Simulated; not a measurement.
# Two runs on Al2Ru

System: Al2Ru (3 atoms in the cell).
Method of run 1: DFT, r2SCAN, dispersion d4, plane waves, PAW, no spin polarisation.

The structure derives from a Materials Project entry. Text and figures count atoms from 1; the logs count them from 0 in places.

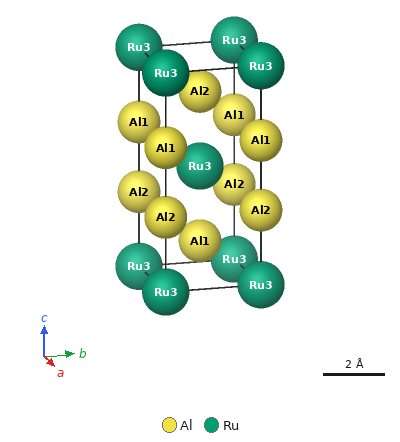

Figure 1. The structure as given in the input (spheres-only view of the cell 2 times as large as that of the calculation, set on its symmetry axes, seen slightly off an axis; atoms are numbered from 1 in the order of the input).

The input, run 1:
```yaml
crystal:
  lattice:
    - [-1.647801745, 1.647801745, 3.7889140723]
    - [1.647801745, -1.647801745, 3.7889140723]
    - [1.647801745, 1.647801745, -3.7889140723]
  atoms:
    - { symbol: Al, position: [0.6590940354, 0.6590940354, 0.0] }
    - { symbol: Al, position: [0.3409059646, 0.3409059646, 0.0] }
    - { symbol: Ru, position: [0.0, 0.0, 0.0] }
basis:
  ecutwfc: 500
kpoints:
  mp_grid: { grid: [24, 24, 24] }
hamiltonian:
  xc: r2scan
  dispersion: d4
scf:
  occupations: { method: gaussian, width: 0.15 }
output:
  forces: true
  eigenvalues: true
  stress: true
accuracy: high
```

Command:
```bash
dft run input.yaml --threads 1 --pin off --max-ram 2560MiB --backend cpu --events-out ev --progress --plain --runs-dir out
```

Hardware: 1 thread of Intel Xeon (Granite Rapids), 32 GiB of memory available, shared host.

Output, shortened to warnings, some set-up lines, iterations and results (run 1):
```
Basis set: ecut = 500 eV, 1033 PW (Γ), exchange–correlation on 200×200×200 points (125 copies of the dense FFT grid, shifted against one another)
Symmetry: 16 space group operations
k-points: 1063 of 13824
Initial density: superposition of atomic densities (neutral atoms: chi_scale 0, normalization atom), corrected by the library's trained network
[...]
SCF iter   1: F=—  HF=-6973.632111 eV  |F-HF|=—  |Δ(HF+E_count)|=         —  Δρ=1.31e-2  dr2=6.99e-2  dr2_τ=3.64e-2  ethr=1.77e-3  ⟨swp⟩=5.1  Hψ=86641  notcnv=0
SCF iter   2: F=—  HF=-6973.653864 eV  |F-HF|=—  |Δ(HF+E_count)|=   2.18e-2  Δρ=5.20e-3  dr2=1.07e-2  dr2_τ=2.19e-3  ethr=3.18e-4  ⟨swp⟩=3.0  Hψ=37321  notcnv=0  defer=3
SCF iter   3: F=—  HF=-6973.652996 eV  |F-HF|=—  |Δ(HF+E_count)|=   8.68e-4  Δρ=3.26e-3  dr2=4.36e-3  dr2_τ=1.10e-4  ethr=4.88e-5  ⟨swp⟩=1.0  Hψ=15942  notcnv=0  defer=3
SCF iter   4: F=—  HF=-6973.652074 eV  |F-HF|=—  |Δ(HF+E_count)|=   9.23e-4  Δρ=5.24e-4  dr2=4.34e-5  dr2_τ=4.77e-6  ethr=1.98e-5  ⟨swp⟩=2.5  Hψ=24448  notcnv=0  defer=3
SCF iter   5: F=—  HF=-6973.652084 eV  |F-HF|=—  |Δ(HF+E_count)|=   1.09e-5  Δρ=9.46e-5  dr2=4.29e-6  dr2_τ=5.02e-7  ethr=1.97e-7  ⟨swp⟩=2.3  Hψ=26782  notcnv=0  defer=3
SCF iter   6: F=—  HF=-6973.652083 eV  |F-HF|=—  |Δ(HF+E_count)|=   1.00e-6  Δρ=2.74e-5  dr2=2.45e-7  dr2_τ=7.99e-9  ethr=1.95e-8  ⟨swp⟩=2.5  Hψ=24270  notcnv=0  defer=3
SCF iter   7: F=-6973.652084 eV  HF=-6973.652084 eV  |F-HF|=1.93e-10  |Δ(HF+E_count)|=   8.48e-8  Δρ=5.19e-6  dr2=1.21e-8  dr2_τ=2.88e-10  ethr=4.55e-10  ⟨swp⟩=5.1  Hψ=76402  …
SCF iter   8: F=—  HF=-6973.652084 eV  |F-HF|=—  |Δ(HF+E_count)|=   4.01e-9  Δρ=9.56e-7  dr2=1.91e-10  dr2_τ=2.24e-11  ethr=5.52e-11  ⟨swp⟩=2.1  Hψ=22623  notcnv=0
SCF iter   9: F=-6973.652084 eV  HF=-6973.652084 eV  |F-HF|=8.19e-12  |Δ(HF+E_count)|=  1.62e-10  Δρ=2.53e-7  dr2=1.86e-11  dr2_τ=1.34e-12  ethr=1.00e-12  ⟨swp⟩=6.0  Hψ=73868 …
SCF 1 converged in 9 iterations: F = -6973.652084 eV  dr2 = 1.86e-11
SCF converged after 9 iterations
Free energy (F): -6973.652084 eV
Harris-Foulkes:  -6973.652084 eV  (|F-HF|=8.19e-12)
Internal energy: -6973.634955 eV  (E = F + TS)
E sigma→0 (E₀):  -6973.643519 eV
Entropy (-TS):   -0.017129 eV (-5.710 meV/atom)
Fermi energy:    13.998568 eV
--- Per-component energies (eV) ---
  E_band       = -162.412537
  E_kinetic    = 567.864931
  E_local      = -2082.051277  (includes V_loc(G=0)·N_el)
  E_nonlocal   = 363.368701
  E_hartree    = 768.642955
  E_xc         = -260.775704
  E_vxc        = -334.088553  (∫ρ·V_xc dr)
  E_paw        = -4426.354787  (= ΣΔE_a)
  E_vpaw       = -236.667008  (= ΣTr[D̂ρ^β])
  E_aug_tail   = 0.000087  (compensation charges beyond the density's cutoff)
  E_vtau       = 21.874628  (kinetic-family band-sum trace: ∫τ·v_τ [+ j·A + Jᵃ·Aᵃ] dr)
  E_ewald      = -1903.447418
  E_disp       = -0.451273  (pairwise vdW)
  E_core_change = -0.431172  (= ΣΔE_core)
  E_smearing   = -0.017129  (= −TS)
  E_closure    = -0.000000  (closes the sum)
  Σ components = -6973.652084   (vs F -6973.652084, Δ=0.00e0)
--- Forces (eV/Å), atoms counted from 1 ---
  atom   1  Al     0.00000000    -0.00000000     1.37330555
  atom   2  Al     0.00000000    -0.00000000    -1.37330555
  atom   3  Ru    -0.00000000     0.00000000     0.00000000
  max |Σ_I F_I| component: 6.94e-18 eV/Å
--- Stress (GPa, compression-positive) ---
       -9.652186       0.000000       0.000000
        0.000000      -9.652186       0.000000
        0.000000      -0.000000      31.131127
  P = ⅓ Tr σ = 3.9423 GPa (39.423 kbar)
```

The input of run 2 differs as follows (lines with − go, lines with + come):
```diff
-  dispersion: d4
-accuracy: high
```

How does run 2 compare with run 1?

The total energies belong to different models, so their difference says nothing on which is more stable or more accurate. The pressure goes from 3.94 to 5.48 GPa. The SCF takes 7 iterations against 9.

Output, shortened to warnings, some set-up lines, iterations and results (run 2):
```
Basis set: ecut = 500 eV, 1033 PW (Γ), exchange–correlation on 144×144×144 points (64 copies of the dense FFT grid, shifted against one another)
Symmetry: 16 space group operations
k-points: 1063 of 13824
Initial density: superposition of atomic densities (neutral atoms: chi_scale 0, normalization atom), corrected by the library's trained network
[...]
SCF iter   1: F=—  HF=-6973.180838 eV  |F-HF|=—  |Δ(HF+E_count)|=         —  Δρ=1.31e-2  dr2=6.99e-2  dr2_τ=3.64e-2  ethr=1.77e-3  ⟨swp⟩=5.1  Hψ=86641  notcnv=0
SCF iter   2: F=—  HF=-6973.202591 eV  |F-HF|=—  |Δ(HF+E_count)|=   2.18e-2  Δρ=5.20e-3  dr2=1.07e-2  dr2_τ=2.19e-3  ethr=3.18e-4  ⟨swp⟩=3.0  Hψ=37322  notcnv=0  defer=3
SCF iter   3: F=—  HF=-6973.201723 eV  |F-HF|=—  |Δ(HF+E_count)|=   8.68e-4  Δρ=3.26e-3  dr2=4.36e-3  dr2_τ=1.10e-4  ethr=4.88e-5  ⟨swp⟩=1.0  Hψ=15942  notcnv=0  defer=3
SCF iter   4: F=—  HF=-6973.200801 eV  |F-HF|=—  |Δ(HF+E_count)|=   9.23e-4  Δρ=5.24e-4  dr2=4.34e-5  dr2_τ=4.77e-6  ethr=1.98e-5  ⟨swp⟩=2.5  Hψ=24448  notcnv=0  defer=3
SCF iter   5: F=—  HF=-6973.200812 eV  |F-HF|=—  |Δ(HF+E_count)|=   1.10e-5  Δρ=9.47e-5  dr2=4.29e-6  dr2_τ=5.02e-7  ethr=1.97e-7  ⟨swp⟩=2.2  Hψ=26777  notcnv=0  defer=3
SCF iter   6: F=—  HF=-6973.200811 eV  |F-HF|=—  |Δ(HF+E_count)|=   1.00e-6  Δρ=2.74e-5  dr2=2.45e-7  dr2_τ=7.99e-9  ethr=1.95e-8  ⟨swp⟩=2.5  Hψ=24255  notcnv=0  defer=3
SCF iter   7: F=-6973.200811 eV  HF=-6973.200811 eV  |F-HF|=1.92e-10  |Δ(HF+E_count)|=   8.48e-8  Δρ=5.19e-6  dr2=1.21e-8  dr2_τ=2.87e-10  ethr=4.55e-10  ⟨swp⟩=5.1  Hψ=76414  …
SCF 1 converged in 7 iterations: F = -6973.200811 eV  dr2 = 1.21e-8
SCF converged after 7 iterations
Free energy (F): -6973.200811 eV
Harris-Foulkes:  -6973.200811 eV  (|F-HF|=1.92e-10)
Internal energy: -6973.183682 eV  (E = F + TS)
E sigma→0 (E₀):  -6973.192246 eV
Entropy (-TS):   -0.017128 eV (-5.709 meV/atom)
Fermi energy:    13.998592 eV
--- Per-component energies (eV) ---
  E_band       = -162.411925
  E_kinetic    = 567.864298
  E_local      = -2082.047370  (includes V_loc(G=0)·N_el)
  E_nonlocal   = 363.367826
  E_hartree    = 768.640144
  E_xc         = -260.775679
  E_vxc        = -334.088469  (∫ρ·V_xc dr)
  E_paw        = -4426.354399  (= ΣΔE_a)
  E_vpaw       = -236.666673  (= ΣTr[D̂ρ^β])
  E_aug_tail   = 0.000087  (compensation charges beyond the density's cutoff)
  E_vtau       = 21.874598  (kinetic-family band-sum trace: ∫τ·v_τ [+ j·A + Jᵃ·Aᵃ] dr)
  E_ewald      = -1903.447418
  E_core_change = -0.431172  (= ΣΔE_core)
  E_smearing   = -0.017128  (= −TS)
  E_closure    = -0.000000  (closes the sum)
  Σ components = -6973.200811   (vs F -6973.200811, Δ=0.00e0)
--- Forces (eV/Å), atoms counted from 1 ---
  atom   1  Al    -0.00000000     0.00000000     1.37373611
  atom   2  Al     0.00000000     0.00000000    -1.37373611
  atom   3  Ru    -0.00000000     0.00000000     0.00000000
  max |Σ_I F_I| component: 8.88e-16 eV/Å
--- Stress (GPa, compression-positive) ---
       -8.114792       0.000000      -0.000000
        0.000000      -8.114792      -0.000000
        0.000000       0.000000      32.667775
  P = ⅓ Tr σ = 5.4794 GPa (54.794 kbar)
```

The two runs side by side:

| quantity | run 1 | run 2 |
| --- | --- | --- |
| outcome | converged | converged |
| free energy per atom (eV) | −2324.5507 | −2324.4003 |
| energy per atom, smearing taken to zero (eV) | −2324.5478 | −2324.3974 |
| gap on the mesh (eV) | 0.00 | 0.00 |
| pressure (GPa) | 3.94 | 5.48 |
| largest force (eV/Å) | 1.373 | 1.374 |
| SCF iterations | 9 | 7 |
| irreducible k-points | 1063 | 1063 |
| plane waves at Γ | 1033 | 1033 |
| wall time (shared host) | 66 s | 49 s |
